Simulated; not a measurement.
# Calculations on ZnO

Part 1: Relaxation

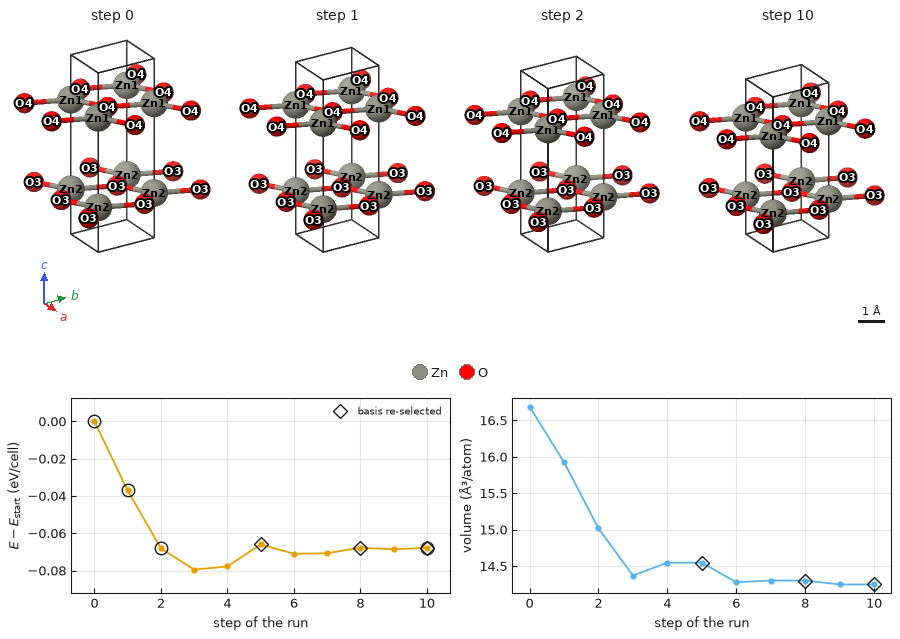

Frames of a relaxation of solid ZnO (set up in P6_3/mmc), marked on the history of the run. A ball-and-stick model of the cell of the calculation, seen from a free direction.

Method: DFT PBE+D3(BJ), scalar-relativistic, plane waves, PAW. (plane-wave cutoff 420 eV; k-point mesh 12 × 12 × 4; occupations gaussian; smearing width 0.02 eV; no spin polarisation; cell and atoms relaxed; force threshold 0.005 eV/Å; at most 80 steps)

Q: Describe the path.

A: The energy falls by 67.7 meV per cell of the calculation in 7 accepted moves (10 points after the start). All forces vanish by symmetry, so only the cell relaxes. The pressure goes from −2.33 to −0.01 GPa. At 3 points the geometry stayed and the basis and grid were re-selected for the new cell (energy shift of 11.8 meV per cell of the calculation at most each time). No atom moves by more than 0.005 Å relative to the cell. Cell: a = b 3.288 → 3.266 Å (−0.7 %), c 7.130 → 6.169 Å (−13.5 %). Volume −14.6 %. Some distances before and after: Zn1–O4 1.898 → 1.886 Å. The space group stays P6_3/mmc (No. 194). The run took 18 s on 1 thread of AMD EPYC 9R45 96-Core Processor (Zen 5), with other jobs on the host, peak memory 0.43 GiB. Energy changes below include the shifts from bases selected anew. From step 0 to 1: volume −4.6 %, energy −37.0 meV per cell of the calculation. From step 1 to 2: volume −5.7 %, energy −31.1 meV per cell of the calculation. From step 2 to 10: volume −5.1 %, energy +0.4 meV per cell of the calculation.

```
step  E − E(0), meV/atom  pressure, GPa  volume, Å³/atom                      note
   0                0.00          -2.33           16.689                          
   1               -9.25          -1.31           15.929                          
   2              -17.03          -0.10           15.019                          
   3              -19.86           0.38           14.371                          
   4              -19.44          -0.01           14.548                          
   5              -16.49          -0.35           14.548  same geometry, new basis
   6              -17.74           0.04           14.279                          
   7              -17.67           0.00           14.303                          
   8              -16.93          -0.06           14.303  same geometry, new basis
   9              -17.13           0.00           14.249                          
  10              -16.93          -0.01           14.249  same geometry, new basis
```

Part 2: Scan

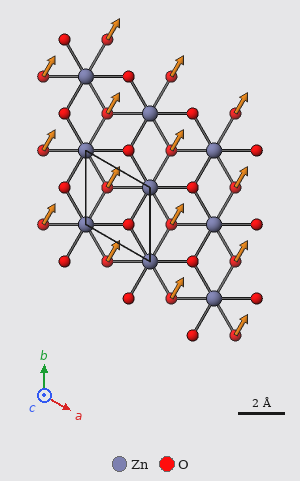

Energy scan for solid ZnO (P6_3/mmc), in which O3 (one in each cell of 4 atoms) is moved along Cartesian [0 1 0], all else fixed. The picture shows the reference cell. The orange arrows give the direction of positive displacement. Style: ball-and-stick. Shown: the cell of the calculation, repeated 2 × 2 × 1 with one cell outlined, along the c axis.

Theory: DFT PBE+D3(BJ), scalar-relativistic, plane waves, PAW. (plane-wave cutoff 420 eV; k-point mesh 12 × 12 × 6; occupations gaussian; smearing width 0.05 eV; no spin polarisation). Energies (free energies at the smearing named) are counted from the relaxed crystal.

```xyz
4
Lattice="3.2663 0.0000 0.0000 -1.6331 2.8287 0.0000 0.0000 0.0000 6.1688" Properties=species:S:1:pos:R:3 pbc="T T T"
Zn    0.0000    0.0000    4.6266
Zn    0.0000    0.0000    1.5422
O     0.0000    1.8858    1.5422
O     1.6331    0.9429    4.6266
```

Question: What energies does the calculation give (the displacement: −0.1000, −0.0750, −0.0500, −0.0250, 0.0000, 0.0250, 0.0500, 0.0750, 0.0875, 0.1000 Å)?

Answer:
```csv
displacement (Å),energy change (meV/cell)
−0.1000,75.3
−0.0750,40.5
−0.0500,17.2
−0.0250,4.1
0.0000,0.0
0.0250,3.8
0.0500,14.4
0.0750,31.0
0.0875,41.3
0.1000,52.9
```

Of the computed points the lowest is at the displacement 0.00 Å, 0.0 meV/cell. A fit over the points gives a curvature at zero of about 13 eV/Å². The well is lopsided: at ±0.1000 Å the energy is 1.4 times higher on the negative side. At the highest point the shortest interatomic distance is 1.79 Å, against 1.89 Å in the reference. The distortion takes the space group from P6_3/mmc to Amm2.

Part 3: Scan

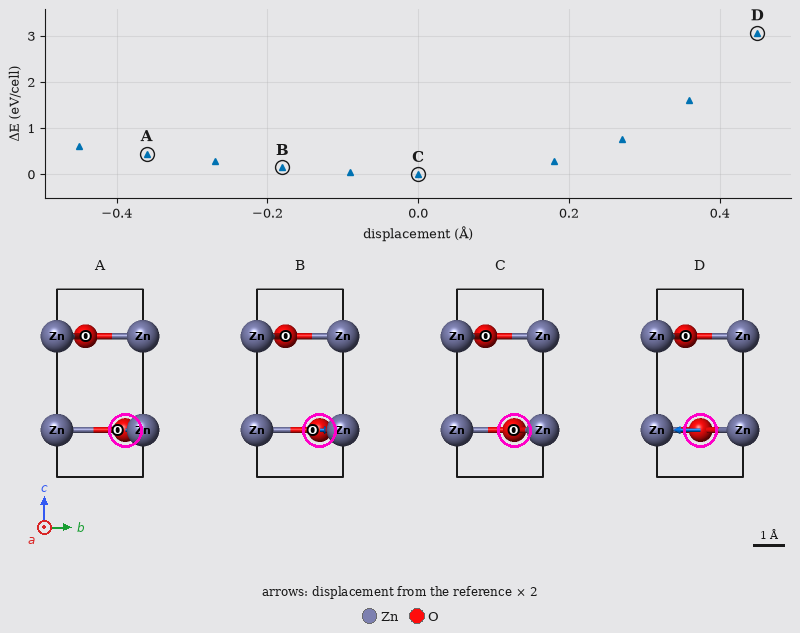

A scan of solid ZnO (P6_3/mmc): an O atom (one in each cell of 4 atoms) is moved towards the nearest copy of atom 2 (Zn) at 1.886 Å, all else fixed. The lettered frames are marked on the plot. A ball-and-stick model of the cell of the calculation, seen along the a axis. The ringed atoms are those of the scanned coordinate. Blue arrows: displacements from the reference.

These are results of DFT PBE+D3(BJ), scalar-relativistic, plane waves, PAW, not measurements. Set-up: plane-wave cutoff 420 eV; k-point mesh 12 × 12 × 6; occupations gaussian; smearing width 0.05 eV; no spin polarisation. Energies (free energies at the smearing named) are counted from the relaxed crystal.

Q: Read off the main features of the energy profile.

A: Of the computed points the lowest is at the displacement 0.00 Å, 0.00 eV/cell. The end points stand at 0.62 eV/cell (−0.45 Å) and 3.07 eV/cell (0.45 Å). A fit over the points gives a curvature at zero of about 13 eV/Å². The well is lopsided: at ±0.45 Å the energy is 5.0 times higher on the positive side. At the highest point the shortest interatomic distance is 1.44 Å, against 1.89 Å in the reference. The distortion takes the space group from P6_3/mmc to Amm2.
